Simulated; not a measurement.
SrTe

Input file:

```
crystal:
  lattice:
    - [4.1319428553, 0.0, 0.0]
    - [0.0, 4.1319428553, 0.0]
    - [0.0, 0.0, 4.1319428553]
  atoms:
    - { symbol: Sr, position: [0.0, 0.0, 0.0] }
    - { symbol: Te, position: [0.5, 0.5, 0.5] }
basis:
  ecutwfc: 420
kpoints:
  mp_grid: { grid: [10, 10, 10] }
hamiltonian:
  xc: pbesol
scf:
  occupations: { method: gaussian, width: 0.05 }
output:
  forces: true
  stress: true
  eigenvalues: true
  write_density: true
  write_potential: true
  elf: true
  volumetric_format: npy
```

Launched as:

```sh
dft run input.yaml --threads 1 --pin off --max-ram 1331MiB --backend cpu --events-out ev --progress --plain --runs-dir out
```

Below, planes, directions and counts refer to the conventional cell (a = 4.13 Å, b = 4.13 Å, c = 4.13 Å, α = 90.00°, β = 90.00°, γ = 90.00°).

Space group Pm-3m; a structure from a database of computed crystals, not necessarily the ambient phase; changed on purpose from its base cell (strained and moved within a subgroup); computed pressure about −3 GPa in this cell.

Computed with DFT PBEsol, scalar-relativistic, plane waves, PAW.

Q: What can the converged valence pseudo-density and electron localisation function tell about the bonding?

A: Sr–Te (3.58 Å): ρ is about 0.11 e/Å³ halfway, with its minimum of 0.09 e/Å³ about 1.6 Å from Sr; the ELF peaks at about 0.75 in the valence shell of Te, 1.4 Å from its nucleus, and drops to about 0.05 between the two atoms.

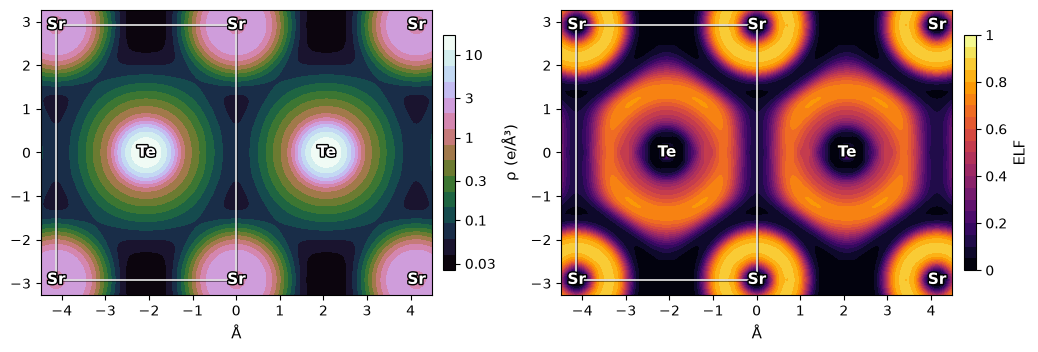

Computed valence pseudo-density and electron localisation function on the (11̄0) plane of the conventional cell, in this order. 

Time and hardware: the PBEsol single point behind this (2 atoms in its input) took 14 s (wall time) on one thread (processor not recorded). The program was a development build.
